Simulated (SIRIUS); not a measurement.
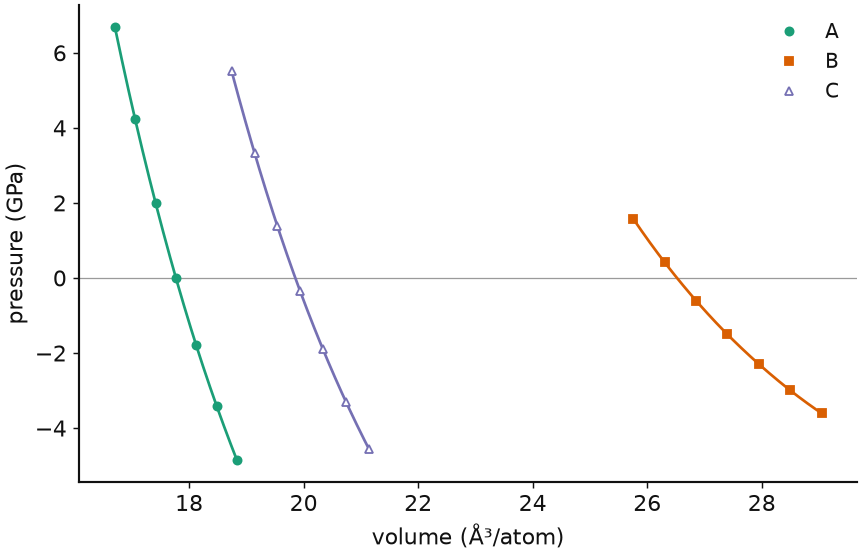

The plot gives the computed pressure against volume, with one curve for each compound, for CuI, PbO and SnO (all in space group P4/nmm (No. 129)). The labels are replaced by letters.

Computed with SIRIUS 7.12.0: plane-wave DFT, no spin polarisation; energies at scaled volumes of the given cell, shape and fractions fixed, counted from the fit's minimum, third-order Birch-Murnaghan fit. Level: PBEsol.

- occupations: Fermi–Dirac
- smearing width: 0.05 eV
- potentials: dojo sr pbesol 0.4.1 standard

Question: Which letter stands for which compound?

Answer: A: SnO; B: CuI; C: PbO.

Limits of the calculation: spin-orbit coupling left out, heavy elements (PbO); the atomic fractions, and in a volume scan the shape, are frozen while scaling, which makes layered, chain and framework solids too stiff.

Time and hardware: 3 timed runs behind this (PBEsol equation of state; inputs of 4 atoms) took 5 to 7.6 min of wall time each, on 4 threads of Intel Xeon 6975P-C (Granite Rapids) or Intel Xeon Platinum 8488C (Sapphire Rapids). The hosts were shared with other jobs.
